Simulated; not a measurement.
System: NaI, space group Fm-3m (No. 225).

Starting cell:
```
CELL_PARAMETERS angstrom
0.00000 3.23640 3.23640
3.23640 0.00000 3.23640
3.23640 3.23640 0.00000
ATOMIC_POSITIONS crystal
Na 0.00000 0.00000 0.00000
I 0.50000 0.50000 0.50000
```

Computed with an electronic-structure code: homogeneous strain of a crystal along one Voigt pattern with engineering shear, fractional coordinates fixed, by plane-wave density functional theory with PAW datasets, free energies less that of the undisturbed cell; scalar-relativistic. Level: LDA, no spin polarisation.

- wave cutoff: 420 eV
- k mesh: 6×6×6
- occupations: Gaussian
- smearing width: 0.05 eV
- k shift: (0, 0, 0) (mesh steps)
- start: as given
- strain pattern: (1, 0, 0, 0, 0, 0) (xx yy zz yz xz xy with engineering shear)

Describe the result: the energy change and tensile stress summed over the strain pattern against strain. The strain takes the values −0.1500, −0.1125, −0.0750, −0.0375, 0.0000, 0.0375, 0.0750, 0.1125, 0.1312, 0.1500.

The energy falls towards negative values, so the start isn't a stationary minimum along this path. The energy change is 84.18 meV/atom at strain −0.1500 and 79.04 meV/atom at 0.1500; the lowest computed point is at strain −0.0375 (−8.41 meV/atom), in a single well. The tensile stress summed over the strain pattern goes from −10.6 GPa at strain −0.1500 to 2.7 GPa at 0.1500, not monotonically, with a high of 2.7 GPa at 0.1125, and changes sign near −0.044. The slope of stress against strain at the start, which at zero pressure is the clamped-ion constant C11, is 24.5 GPa.

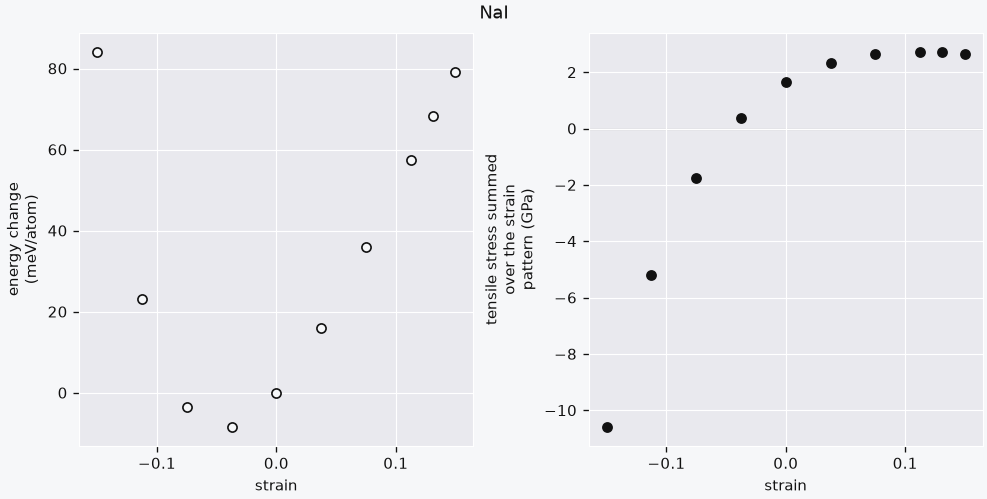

Keep in mind: reference crystal is not relaxed.

Timing: 10 of the runs behind this (LDA single point; inputs of 2 atoms) took 1.8 to 3.2 s of wall time each (median 2.2 s), on one thread (processor not recorded). Launch command: `dft run input.yaml --threads 1 --pin off --max-ram 1228MiB --backend cpu --events-out ev --progress --plain --runs-dir out`. The program was a development build.
